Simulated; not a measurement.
Input

```
crystal:
  lattice:
    - [0.0, 2.82685, 2.82685]
    - [2.82685, 0.0, 2.82685]
    - [2.82685, 2.82685, 0.0]
  atoms:
    - { symbol: Ga, position: [0.0, 0.0, 0.0] }
    - { symbol: As, position: [0.75, 0.75, 0.75] }
basis:
  ecutwfc: 500
kpoints:
  mp_grid: { grid: [8, 8, 8] }
hamiltonian:
  xc: r2scan
scf:
  occupations: { method: gaussian, width: 0.02 }
output:
  forces: true
  stress: true
  eigenvalues: true
  write_density: true
  write_potential: true
  elf: true
  volumetric_format: npy
relax:
  adjacent_minimum: "off"
  f_tol: 0.005
  max_steps: 80
  cell: { stress_tol: 0.05 }
```

Launched as:

```sh
dft run input.yaml --threads 1 --pin off --max-ram 2560MiB --backend cpu --events-out ev --progress --plain --runs-dir out
```

Below, planes, directions and counts refer to the conventional cell (a = 5.67 Å, b = 5.67 Å, c = 5.67 Å, α = 90.00°, β = 90.00°, γ = 90.00°).

The fields are those of the run's last geometry, not of the input's.

Space group F-43m.

Method: DFT r2SCAN, scalar-relativistic, plane waves, PAW.

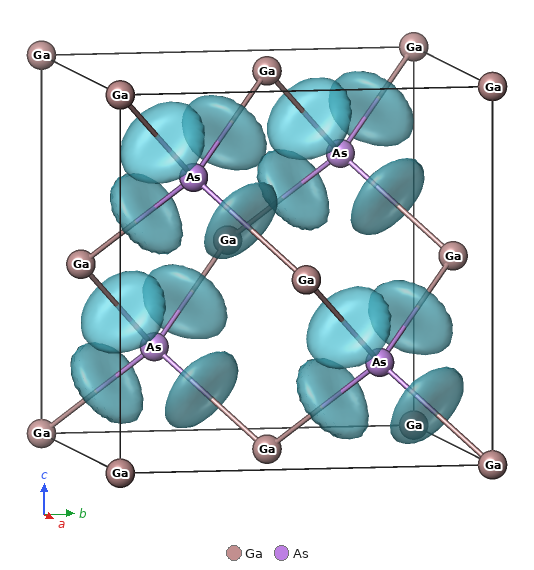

GaAs. Isosurface of the electron localisation function at 0.7 (cyan), seen slightly off an axis. Core shells and regions of very low density are left out. Sticks mark near contacts.

In a PAW calculation such maps are meaningful between the atoms, not at the nuclei.

### Identify the bonds, lone pairs and shells in this picture.

The ELF exceeds this value in 16 regions between bonded As–Ga atoms (shared pairs), counted in one cell of 8 atoms. Regions shared between cells count once.

Values along the shortest contacts:
Ga–As (2.45 Å): the ELF peaks at about 0.80 between the atoms; a shared electron pair.

### Does the calculation give a band gap?

It is gapped, with a Kohn–Sham gap of 0.96 eV on the k-point mesh, an upper bound to the gap of this method.
